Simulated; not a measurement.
**Band-structure calculation, with input and output: MoS2 (part 2 of 2)**

The same run, continued: MoS2 (12 atoms in the cell); DFT r2SCAN, scalar-relativistic, plane waves, PAW, no spin polarisation; cutoff 500 eV, 12×12×1 k-mesh, Gaussian smearing of 0.02 eV. The structure derives from a Materials Project entry.

Geometry of the input (Å; fractional positions):
```
3.1843  0.0000  0.0000
-1.5922  2.7577  0.0000
0.0000  0.0000  34.7081
Mo 0.6667  0.3333  0.9065
Mo 0.6667  0.3333  0.2806
Mo 0.3333  0.6667  0.7194
Mo 0.3333  0.6667  0.0935
S  0.3333  0.6667  0.9512
S  0.3333  0.6667  0.3253
S  0.6667  0.3333  0.7641
S  0.6667  0.3333  0.1383
S  0.3333  0.6667  0.8617
S  0.3333  0.6667  0.2359
S  0.6667  0.3333  0.6747
S  0.6667  0.3333  0.0488
```

## Output, continued
```
--- Stress (GPa, compression-positive) ---
       -0.012965       0.000000       0.000000
        0.000000      -0.012965      -0.000000
        0.000000      -0.000000       0.000837
  P = ⅓ Tr σ = -0.0084 GPa (-0.084 kbar)
--- Band table (eV; the first three rows and the last of 19) ---
  k-point 0: bands = ["-57.5698", "-57.5698", "-57.5689", "-57.5689", "-30.9647", "-30.9647", "-30.9636", "-30.9636", "-30.7571", "-30.7571", "-30.7570", "-30.7570", "-30.7562", "-30.7562", "-30.7562", "-30.7562", "-9.5845", "-9.5514", "-9.5104", "-9.4775", "-8.2157", "-8.1552", "-8.0853", "-8.0325", "-0.8758", "-0.7184", "-0.5135", "-0.3389", "2.4505", "2.4505", "2.4525", "2.4525", "2.4545", "2.4545", "2.4556", "2.4556", "2.7948", "3.1472", "3.5978", "3.5978", "3.6036", "3.6036", "3.6101", "3.6101", "3.6147", "3.6147", "3.6154", "4.0734", "5.0521", "5.3356", "5.6043", "5.7754", "8.1932", "8.1932", "8.1974", "8.1974", "8.2030", "8.2030", "8.2055", "8.2055", "8.4253", "8.4253", "8.4491", "8.4491", "8.4745", "8.4745", "8.4923", "8.4923", "11.2633", "11.6663", "11.9365", "12.0138", "12.0185", "12.1063", "13.1935", "14.2644", "14.5123", "14.8754", "14.8967", "14.9768", "14.9893", "15.2512"]
  k-point 1: bands = ["-57.5670", "-57.5670", "-57.5662", "-57.5662", "-30.9592", "-30.9592", "-30.9581", "-30.9581", "-30.7843", "-30.7843", "-30.7835", "-30.7835", "-30.7632", "-30.7632", "-30.7624", "-30.7624", "-9.4775", "-9.4447", "-9.4039", "-9.3713", "-8.1710", "-8.1123", "-8.0446", "-7.9936", "-0.7553", "-0.5994", "-0.3956", "-0.2207", "2.2196", "2.2222", "2.2255", "2.2279", "2.4818", "2.5596", "2.5622", "2.5650", "2.5668", "2.7264", "2.9662", "3.1018", "3.4290", "3.4355", "3.4427", "3.4479", "3.7897", "3.8800", "4.0794", "4.3704", "5.0331", "5.2798", "5.4975", "5.6291", "8.0781", "8.0851", "8.0950", "8.1065", "8.1765", "8.2027", "8.2373", "8.2649", "8.2953", "8.3156", "8.3420", "8.3702", "8.3812", "8.3957", "8.4008", "8.4019", "11.4142", "11.8629", "12.4204", "12.4912", "12.4951", "12.5511", "13.3356", "14.3545", "14.5879", "14.9996", "15.1895", "15.3146", "15.4106", "15.5861"]
  k-point 2: bands = ["-57.5595", "-57.5595", "-57.5587", "-57.5587", "-30.9442", "-30.9442", "-30.9431", "-30.9431", "-30.8581", "-30.8581", "-30.8573", "-30.8573", "-30.7800", "-30.7800", "-30.7792", "-30.7792", "-9.1734", "-9.1415", "-9.1018", "-9.0699", "-8.0441", "-7.9905", "-7.9294", "-7.8836", "-0.4476", "-0.2999", "-0.1043", "0.0656", "1.6829", "1.6888", "1.6992", "1.7126", "1.9292", "2.1061", "2.2749", "2.3792", "2.8634", "2.8678", "2.8730", "2.8768", "3.0301", "3.0380", "3.0467", "3.0527", "3.8672", "3.9901", "4.1930", "4.4248", "4.8840", "5.0143", "5.1158", "5.1690", "7.6268", "7.7160", "7.8369", "7.9604", "8.0084", "8.0179", "8.0373", "8.0718", "8.0981", "8.1260", "8.1753", "8.2048", "8.7897", "8.8109", "8.8330", "8.8478", "11.8224", "12.2719", "13.3549", "13.4904", "13.5275", "13.6548", "13.8629", "14.6310", "14.7475", "14.9620", "15.3449", "15.6330", "15.6993", "15.8348"]
  k-point 18: bands = ["-57.5236", "-57.5236", "-57.5228", "-57.5228", "-31.0557", "-31.0557", "-31.0548", "-31.0548", "-31.0085", "-31.0085", "-31.0076", "-31.0076", "-30.8720", "-30.8720", "-30.8709", "-30.8709", "-7.3254", "-7.3254", "-7.3218", "-7.3218", "-7.2368", "-7.2368", "-7.2328", "-7.2328", "-0.4178", "-0.3963", "-0.3705", "-0.3507", "0.4485", "0.4485", "0.4623", "0.4623", "0.9744", "1.0117", "1.0543", "1.0859", "1.4870", "1.4870", "1.5287", "1.5287", "2.2188", "2.2188", "2.2832", "2.2832", "3.0007", "3.0007", "3.0355", "3.0355", "5.1921", "5.2145", "5.2416", "5.2627", "6.9943", "6.9943", "6.9954", "6.9954", "8.2756", "8.4427", "8.6525", "8.8235", "8.9985", "8.9985", "9.0172", "9.0172", "10.4092", "10.4092", "10.4359", "10.4359", "12.2908", "12.6319", "13.0597", "13.3870", "13.3870", "13.4247", "13.4712", "13.4712", "15.2639", "15.2639", "15.5511", "15.5511", "16.7734", "16.7734"]
--- Löwdin populations: 12 sites ---
  site symbol       q [e]
     0     Mo     13.6322
     1     Mo     13.6303
     2     Mo     13.6303
     3     Mo     13.6322
     4      S      6.0829
     5      S      6.0818
     6      S      6.0837
     7      S      6.0828
     8      S      6.0828
     9      S      6.0837
    10      S      6.0818
    11      S      6.0829
  spilling = 0.007813 (of n_electrons = 104.000000)
```

## File populations.tsv
```
# site	symbol	l	j	q
# orbitals = lowdin
# n_electrons = 104.000000
# spilling = 0.007813
0	Mo	0_4S	-	1.967688
0	Mo	0_5S	-	0.514959
0	Mo	1_4P	-	5.993886
0	Mo	2_4D	-	5.155669
1	Mo	0_4S	-	1.967709
1	Mo	0_5S	-	0.513794
1	Mo	1_4P	-	5.993906
1	Mo	2_4D	-	5.154929
2	Mo	0_4S	-	1.967709
2	Mo	0_5S	-	0.513794
2	Mo	1_4P	-	5.993906
2	Mo	2_4D	-	5.154929
3	Mo	0_4S	-	1.967688
3	Mo	0_5S	-	0.514959
3	Mo	1_4P	-	5.993886
3	Mo	2_4D	-	5.155669
4	S	0_3S	-	1.764579
4	S	1_3P	-	4.318287
5	S	0_3S	-	1.763517
5	S	1_3P	-	4.318320
6	S	0_3S	-	1.764662
6	S	1_3P	-	4.319027
7	S	0_3S	-	1.764583
7	S	1_3P	-	4.318231
8	S	0_3S	-	1.764583
8	S	1_3P	-	4.318231
9	S	0_3S	-	1.764662
9	S	1_3P	-	4.319027
10	S	0_3S	-	1.763517
10	S	1_3P	-	4.318320
11	S	0_3S	-	1.764579
11	S	1_3P	-	4.318287
```

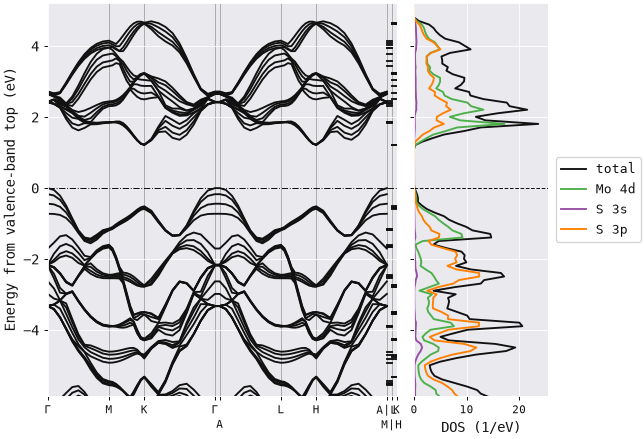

Band structure along Γ–M–K–Γ–A–L–H–A|L–M|H–K and density of states (projected on Löwdin-orthogonalised atomic shells), with energies from the valence-band top. There is a gap of 1.22 eV on this path, indirect, from Γ to K.

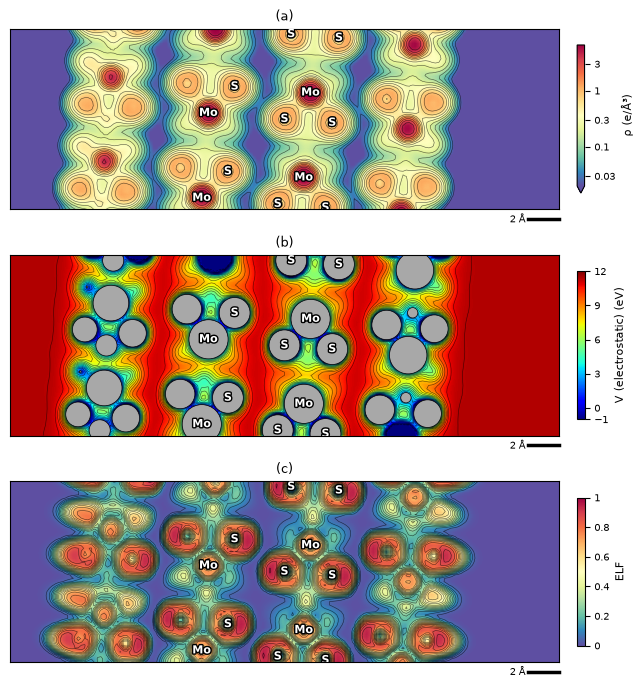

(a) valence charge density (pseudo); (b) electrostatic potential (local pseudopotential plus Hartree) felt by an electron; (c) electron localisation function on the (111) plane of the conventional cell. Grey discs, where drawn, cover atomic cores. The section cuts through Mo and S sites. Mo–S (2.41 Å): the density is about 0.61 e/Å³ at the midpoint; the ELF is about 0.45 at the midpoint. The density dies away to nearly zero in the voids. The strong features right at Mo lie inside the PAW spheres (semicore, d or f shells) and say nothing about bonding. Outside the cores the potential energy rises away from the atoms and is highest about 2.9 Å from the nearest atoms; outside the discs it spans about 12 eV, and its zero is arbitrary. The fields are those of the smooth PAW valence density.

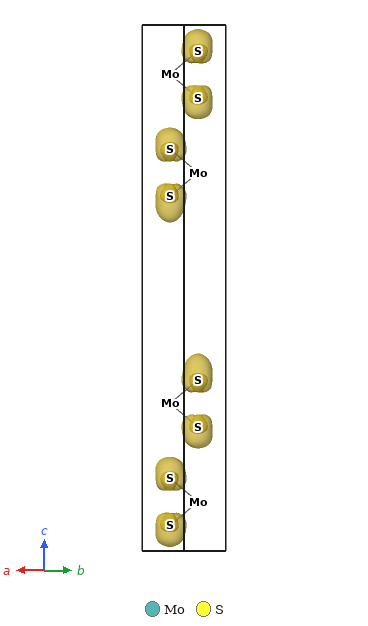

Isosurface of the ELF at 0.75 (yellow), seen along [110]. Only the valence region is drawn (cores and ρ < 0.01 e/Å³ removed). Sticks mark near contacts. The outline is the cell set on symmetry axes. Profiles from the grid: Mo–S (2.41 Å): the ELF is about 0.45 at the midpoint.

The r2SCAN single point behind this (12 atoms in its input) took 81 s on 2 threads of Intel Xeon 6975P-C (Granite Rapids), with a peak memory of 2.2 GiB. The command was `dft run input.yaml --threads 2 --pin off --max-ram 5120MiB --backend cpu --events-out ev --progress --plain --runs-dir out`. The host was shared with other jobs. The program was a development build.
